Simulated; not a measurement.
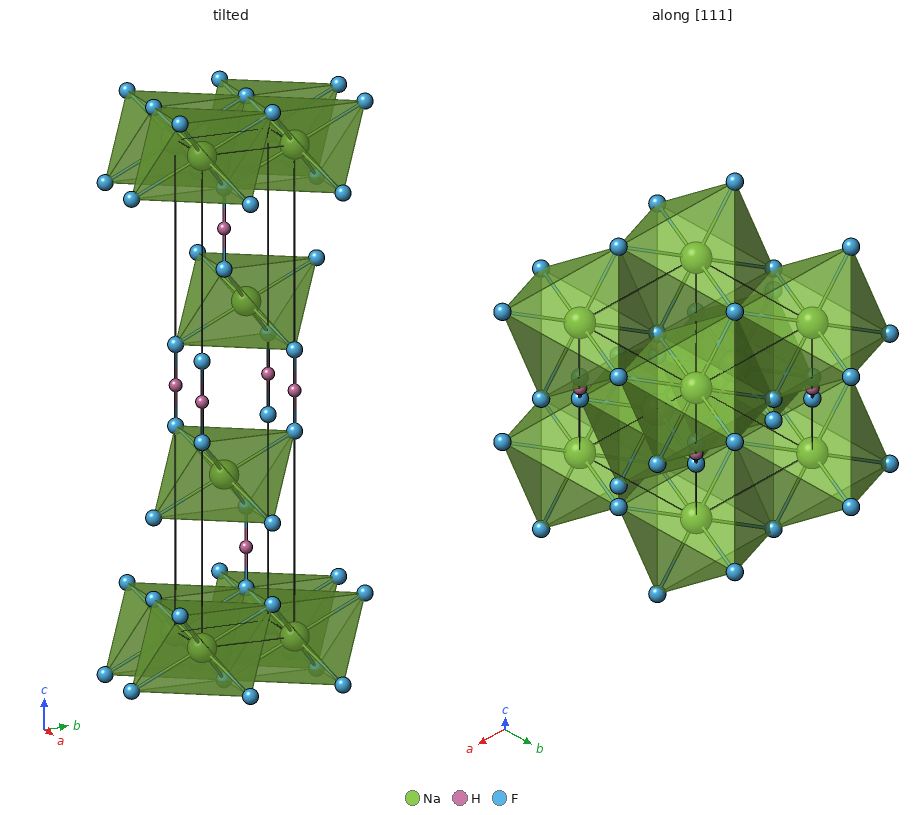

Crystal structure, polyhedral style, seen slightly off an axis and along [111]. The parallelepiped is the conventional unit cell. Some atoms of the next cells are drawn as well. Cell: a = 3.476 Å, b = 3.476 Å, c = 13.821 Å, α = 90.00°, β = 90.00°, γ = 120.00°.

Explain the picture.

Formula: NaHF$_{2}$. The atoms follow space group R-3m (No. 166); the Bravais lattice is rhombohedral (trigonal R). The structure type is delafossite (3R) type. Cell content 3 Na, 3 H, 6 F; Z = 3. The numbers of neighbours within bonding distance are Na 6, H 2 and F 4.

The initial geometry was a structure as deposited in the Crystallography Open Database. Earlier steps of the study may have refined or changed the cell and positions. A calculation with the program used it as input.

Cost: the PBE+D3(BJ) phonon run behind this took 2.7 min (wall time) on one thread of Intel Xeon Platinum 8488C (Sapphire Rapids), with a peak memory of 0.93 GiB. The host was shared with other jobs. The program was a development build.
